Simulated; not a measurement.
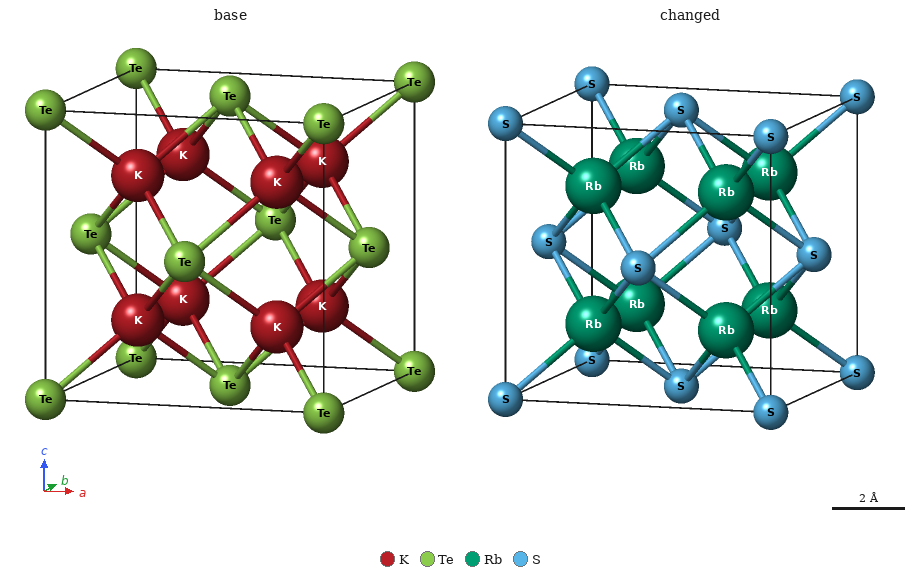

Left: a crystal of K₂Te (set up in Fm-3m). Right: the same structure after one change, at the same scale. A ball-and-stick model of the conventional cell (4 times the calculation's cell), seen slightly off an axis. Lengths and directions refer to the drawn axes.

Level of theory: DFT PBE, scalar-relativistic, plane waves, PAW. (plane-wave cutoff 420 eV; k-point mesh 6 × 6 × 6; occupations gaussian; smearing width 0.02 eV; no spin polarisation)

Q: What was changed?

A: Every potassium atom is replaced by rubidium and every tellurium atom is replaced by sulfur, which gives Rb$_{2}$S. Cell and atoms are relaxed again (to zero pressure within 0.1 GPa, forces under 0.01 eV/Å).

Q: What does the change do?

A: The volume per atom goes from 46.47 to 40.28 Å³. Cell: a = b = c 8.231 → 7.848 Å (−4.7 %). Volume −13.3 %. The space group stays Fm-3m (No. 225).

Of two of the runs behind this (PBE cell relaxation; inputs of 3 atoms), the shorter took 8.5 s of wall time and the longer 24 s, on one thread of Arm Neoverse N1. The hosts were shared with other jobs. The program was a development build.
